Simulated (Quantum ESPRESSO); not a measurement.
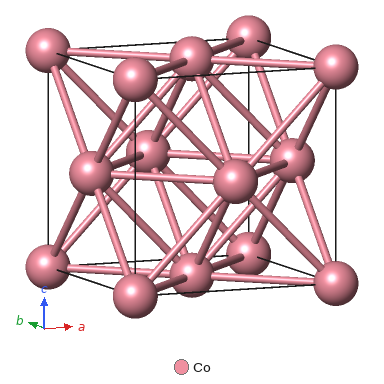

System: Co, space group Fm-3m (No. 225). The picture shows the conventional cell.

Input file:
```
&CONTROL
  calculation = 'scf'
  prefix = 'pwscf'
  outdir = './tmp'
  pseudo_dir = './pseudo'
  tprnfor = .true.
  tstress = .true.
  disk_io = 'nowf'
/
&SYSTEM
  ibrav = 0
  nat = 1
  ntyp = 1
  ecutwfc = 55
  ecutrho = 440
  nbnd = 18
  occupations = 'smearing'
  smearing = 'fd'
  degauss = 0.00367493
  nspin = 2
  starting_magnetization(1) = 0.1176
/
&ELECTRONS
  conv_thr = 2d-10
  electron_maxstep = 120
  mixing_beta = 0.3
/
ATOMIC_SPECIES
Co    58.9332 Co_pbe_v1.2.uspp.F.UPF
CELL_PARAMETERS angstrom
   0.0000000000    1.7566572351    1.7566572351
   1.7566572351    0.0000000000    1.7566572351
   1.7566572351    1.7566572351    0.0000000000
ATOMIC_POSITIONS crystal
Co     0.0000000000    0.0000000000    0.0000000000
K_POINTS automatic
13 13 13 0 0 0
```

Run as:
```bash
OMP_NUM_THREADS=1 pw.x -in pw.in > pw.out
```

Calculation (Quantum ESPRESSO 7.5): plane-wave DFT, collinear spins; energies at scaled volumes of the given cell, shape and fractions fixed, counted from the fit's minimum, third-order Birch-Murnaghan fit. Level: PBE, collinear spin.

k mesh 13×13×13; occupations Fermi–Dirac; smearing width 0.05 eV; potentials SSSP 1.3 efficiency PBE; wave cutoff 748.3 eV; density cutoff 5987 eV.

Predict the energy and pressure against volume. The volume takes the values 10.19, 10.41, 10.62, 10.84, 11.06, 11.28, 11.49 Å³/atom.

A third-order Birch–Murnaghan fit gives V0 = 10.88 Å³/atom, B0 = 219 GPa and B′ = 5.3. The energy is 34.49 meV/atom at volume 10.19 Å³/atom and 20.69 meV/atom at 11.49 Å³/atom; the lowest computed point is at volume 10.84 Å³/atom (0.09 meV/atom), in a single well. The pressure falls from 16.84 GPa at volume 10.19 Å³/atom to −10.34 GPa at 11.49 Å³/atom, and changes sign near 10.88 Å³/atom.

```
volume (Å³/atom)  energy (meV/atom)  pressure (GPa)
           10.19              34.49           16.84
           10.41              15.60           10.85
           10.62               4.40            5.48
           10.84               0.09            0.69
           11.06               1.83           -3.55
           11.28               8.98           -7.23
           11.49              20.69          -10.34
```

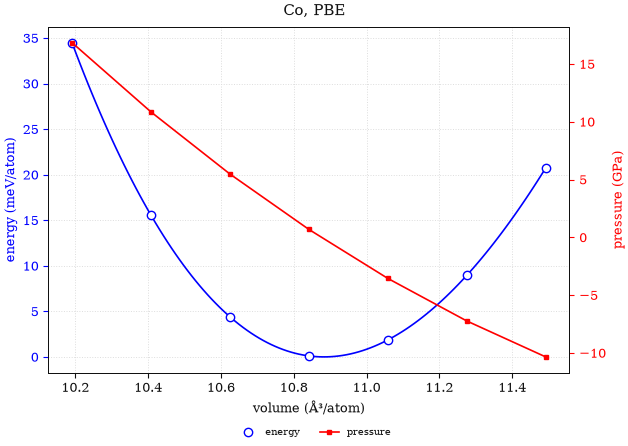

Timing: the PBE equation of state behind this took 3.4 min on one thread of Arm Neoverse V1. The host was shared with other jobs.
